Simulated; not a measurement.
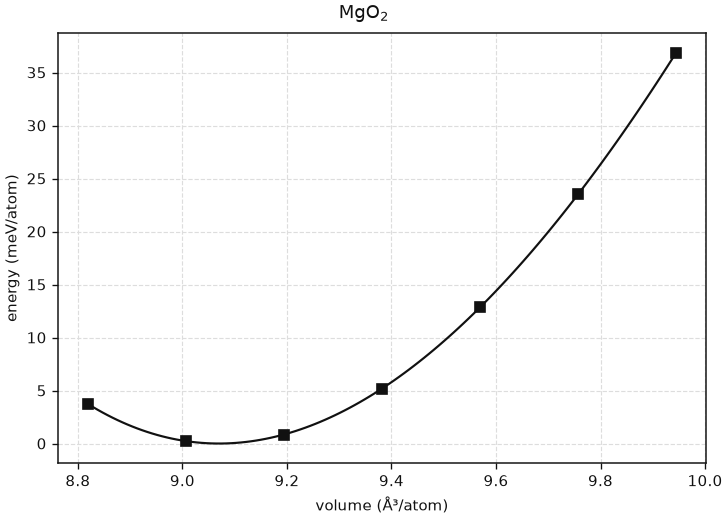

Plotted: energy against volume for MgO₂, space group Pa-3 (No. 205).

Starting cell:
```xyz
12
Lattice="4.8286 0.0000 0.0000 0.0000 4.8286 0.0000 0.0000 0.0000 4.8286" Properties=species:S:1:pos:R:3 pbc="T T T"
Mg    0.0000    0.0000    0.0000
Mg    2.4143    0.0000    2.4143
Mg    2.4143    2.4143    0.0000
Mg    0.0000    2.4143    2.4143
O     2.8461    4.3968    0.4318
O     4.3968    0.4318    2.8461
O     0.4318    2.8461    4.3968
O     1.9825    1.9825    1.9825
O     2.8461    2.8461    2.8461
O     4.3968    1.9825    0.4318
O     0.4318    4.3968    1.9825
O     1.9825    0.4318    4.3968
```

Computed with an electronic-structure code: plane-wave DFT, no spin polarisation; energies at scaled volumes of the given cell, shape and fractions fixed, counted from the fit's minimum, third-order Birch-Murnaghan fit. Level: LDA.

k mesh 6×6×6; occupations Fermi–Dirac; smearing width 0.05 eV; potentials JTH PAW LDA; wave cutoff 1380 eV; density cutoff 6900 eV.

From this curve and the settings, what does the calculation give for the pressure at the same points?

The pressure falls from 4.89 GPa at volume 8.8189 Å³/atom to −12.48 GPa at 9.9447 Å³/atom, and changes sign near 9.07 Å³/atom.

```
volume (Å³/atom)  pressure (GPa)
          8.8189            4.89
          9.0065            1.17
          9.1942           -2.17
          9.3818           -5.17
          9.5694           -7.87
          9.7571          -10.30
          9.9447          -12.48
```

Keep in mind: the atomic fractions, and in a volume scan the shape, are frozen while scaling, which makes layered, chain and framework solids too stiff.

The LDA equation of state behind this (12 atoms in its input) took 2.8 min of wall time on 2 threads of Arm Neoverse V1. The host was shared, so the time is rough. The program was a development build.
